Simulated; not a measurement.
System: LiMg, space group Pm-3m (No. 221).

Structure:
```xyz
2
Lattice="3.4153 0.0000 0.0000 0.0000 3.4153 0.0000 0.0000 0.0000 3.4153" Properties=species:S:1:pos:R:3 pbc="T T T"
Li    0.0000    0.0000    0.0000
Mg    1.7077    1.7077    1.7077
```

Computed with an electronic-structure code: deformation of a crystal at fixed volume, lengths along the axis scaled against those across it, fractional coordinates fixed, by plane-wave density functional theory with PAW datasets, free energies less that of the undisturbed cell, pressure positive in compression; scalar-relativistic. Level: LDA, no spin polarisation.

wave cutoff 420 eV; k mesh 16×16×16; occupations Gaussian; smearing width 0.15 eV; k shift (0, 0, 0) (mesh steps); start as given; path tetragonal; axis direction (0, 0, 1) (Cartesian unit vector).

Predict the energy change and pressure against relative axial ratio. The relative axial ratio takes the values 0.650, 0.707, 0.780, 0.850, 0.920, 0.960, 1.000, 1.100, 1.200, 1.300, 1.414, 1.500.

The energy change is 275 meV/atom at relative axial ratio 0.650 and 32 meV/atom at 1.500; the lowest computed point is at relative axial ratio 1.000 (0 meV/atom). The pressure goes from 2.993 GPa at relative axial ratio 0.650 to −0.216 GPa at 1.500, not monotonically, with a low of −1.360 GPa at 1.000, and changes sign near 0.78.

```csv
axial ratio relative to the start,energy change (meV/atom),pressure (GPa)
0.650,275,2.993
0.707,153,1.290
0.780,66,-0.093
0.850,24,-0.861
0.920,6,-1.214
0.960,1,-1.321
1.000,0,-1.360
1.100,3,-1.243
1.200,10,-1.008
1.300,17,-0.757
1.414,24,-0.451
1.500,32,-0.216
```

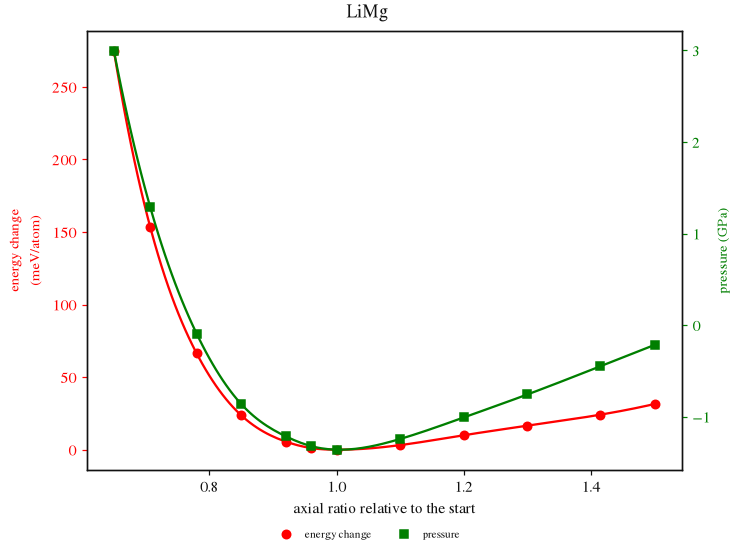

Limits of the calculation: reference crystal is not relaxed.

Timing: 12 of the runs behind this (LDA single point; inputs of 2 atoms) needed 3.7 to 14 s of wall time each (median 9.5 s), on one thread (processor not recorded). The program was a development build.
